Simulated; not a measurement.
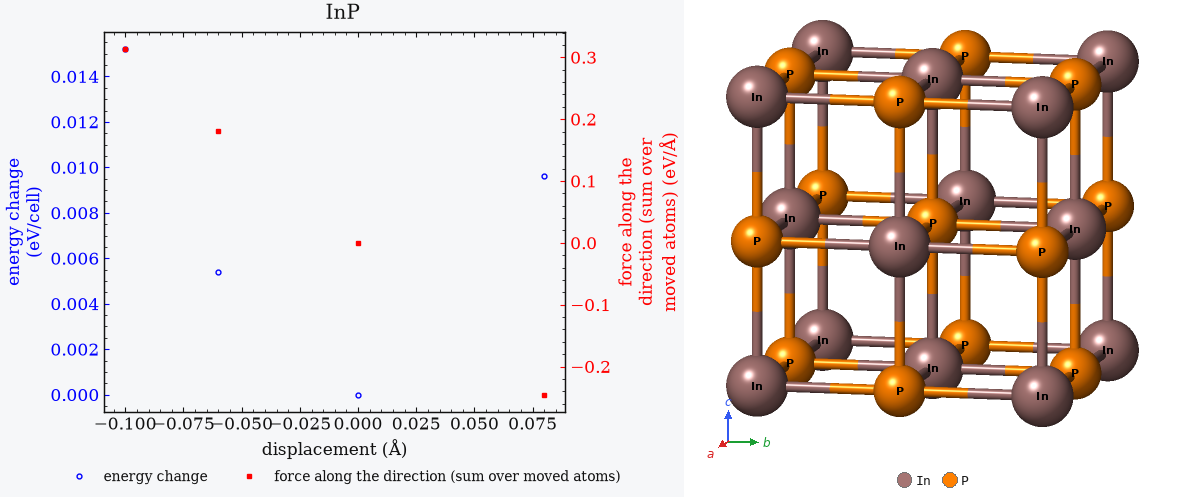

Caption: Energy change and force along the direction (sum over moved atoms) against displacement for InP, space group Fm-3m (No. 225). The cell is drawn beside the plot.

The energy rises on both sides of the starting structure, which is therefore the lowest of these points. The energy change is 0.0152 eV/cell at displacement −0.10 Å and 0.0096 eV/cell at 0.08 Å; the lowest computed point is at displacement 0.00 Å (0.0000 eV/cell), and no other minimum shows. The force along the direction (sum over moved atoms) falls from 0.3132 eV/Å at displacement −0.10 Å to −0.2455 eV/Å at 0.08 Å, and changes sign near 0.00 Å.

Computed with an electronic-structure code: one atom of a crystal moved along a line, all else fixed, by plane-wave density functional theory with PAW datasets, free energies less that of the undisturbed cell; scalar-relativistic. Level: PBE, no spin polarisation.

wave cutoff 420 eV; k mesh 12×12×12; occupations Gaussian; smearing width 0.15 eV; k shift (0, 0, 0) (mesh steps); start relaxed; moved atom 1; direction (0, 0, 1) (Cartesian unit vector).

Structure:
```
CELL_PARAMETERS angstrom
5.54032 0.00000 0.00000
0.00000 -5.54032 0.00000
0.00000 0.00000 -5.54032
ATOMIC_POSITIONS crystal
In 0.00000 0.00000 0.00000
In 0.50000 0.50000 0.00000
In 0.50000 0.00000 0.50000
In 0.00000 0.50000 0.50000
P 0.50000 0.00000 0.00000
P 0.00000 0.50000 0.00000
P 0.00000 0.00000 0.50000
P 0.50000 0.50000 0.50000
```

Cost: 4 of the runs behind this (PBE single point; inputs of 8 atoms) took 84 s to 2.5 min of wall time each, on 1 to 2 threads of Arm Neoverse V1 or Intel Xeon at 2.5 GHz (Skylake/Cascade Lake). Launch command of the longest: `dft run input.yaml --threads 1 --pin off --max-ram 2560MiB --backend cpu --events-out ev --progress --plain --runs-dir out`. The hosts were shared, and the program was a development build.
